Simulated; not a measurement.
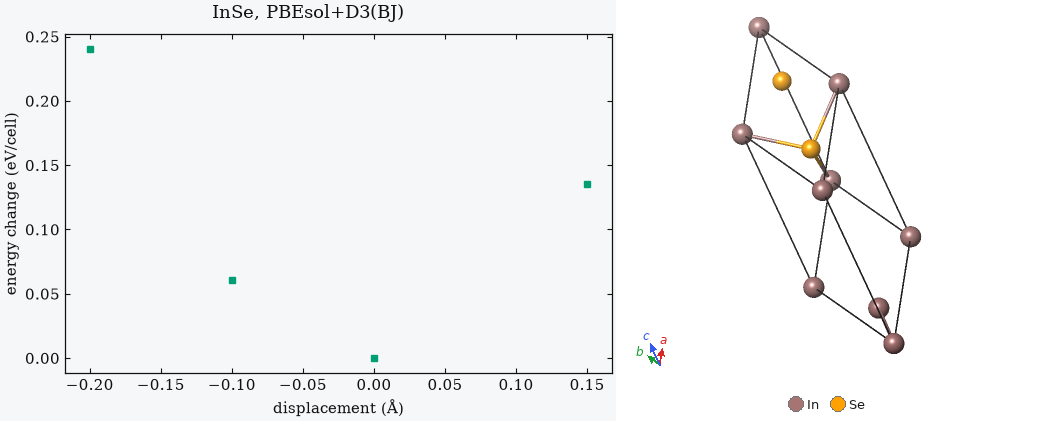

Plotted: energy change against displacement for InSe, space group R3m (No. 160). The cell is drawn beside the plot.

Starting cell:
```yaml
crystal:
  lattice:
    - [2.00000, 1.15470, 8.31667]
    - [-2.00000, 1.15470, 8.31667]
    - [0.00000, -2.30940, 8.31667]
  atoms:
    - { symbol: In, position: [0.00000, 0.00000, 0.00000] }
    - { symbol: In, position: [0.11220, 0.11220, 0.11220] }
    - { symbol: Se, position: [0.61550, 0.61550, 0.61550] }
    - { symbol: Se, position: [0.83000, 0.83000, 0.83000] }
```

Computed with an electronic-structure code: all atoms of one element of a crystal moved along a line, all else fixed, by plane-wave density functional theory with PAW datasets, free energies less that of the undisturbed cell, pressure positive in compression; scalar-relativistic. Level: PBEsol with D3(BJ), no spin polarisation.

wave cutoff 420 eV; k mesh 12×12×12; occupations Gaussian; smearing width 0.03 eV; k shift (0, 0, 0) (mesh steps); start as given; moved element Se; direction (0, 0, 1) (Cartesian unit vector).

From this curve and the settings, what does the calculation give for the force along the direction (sum over moved atoms), pressure and gap on the k mesh at the same points?

The force along the direction (sum over moved atoms) falls from 2.36 eV/Å at displacement −0.20 Å to −1.79 eV/Å at 0.15 Å, and changes sign near 0.00 Å. The pressure goes from −1.039 GPa at displacement −0.20 Å to −1.178 GPa at 0.15 Å, not monotonically, with a low of −1.413 GPa at 0.00 Å. The gap on the k mesh stays open and runs from 0.141 eV at displacement −0.20 Å to 0.190 eV at 0.15 Å, with its largest value, 0.295 eV, at 0.00 Å.

```json
{"displacement (Å)": "-0.20", "force along the direction (sum over moved atoms) (eV/Å)": "2.36", "pressure (GPa)": "-1.039", "gap on the k mesh (eV)": "0.141"}
{"displacement (Å)": "-0.10", "force along the direction (sum over moved atoms) (eV/Å)": "1.21", "pressure (GPa)": "-1.323", "gap on the k mesh (eV)": "0.251"}
{"displacement (Å)": "0.00", "force along the direction (sum over moved atoms) (eV/Å)": "0.00", "pressure (GPa)": "-1.413", "gap on the k mesh (eV)": "0.295"}
{"displacement (Å)": "0.15", "force along the direction (sum over moved atoms) (eV/Å)": "-1.79", "pressure (GPa)": "-1.178", "gap on the k mesh (eV)": "0.190"}
```

Keep in mind: reference crystal is not relaxed.

Time and hardware: 4 of the runs behind this (PBEsol+D3(BJ) single point; inputs of 4 atoms) took 61 to 96 s of wall time each, on one thread of Arm Neoverse V1. Launch command: `dft run input.yaml --threads 1 --pin off --max-ram 2560MiB --backend cpu --events-out ev --progress --plain --runs-dir out`. The hosts were shared, so the times are rough. The program was a development build.
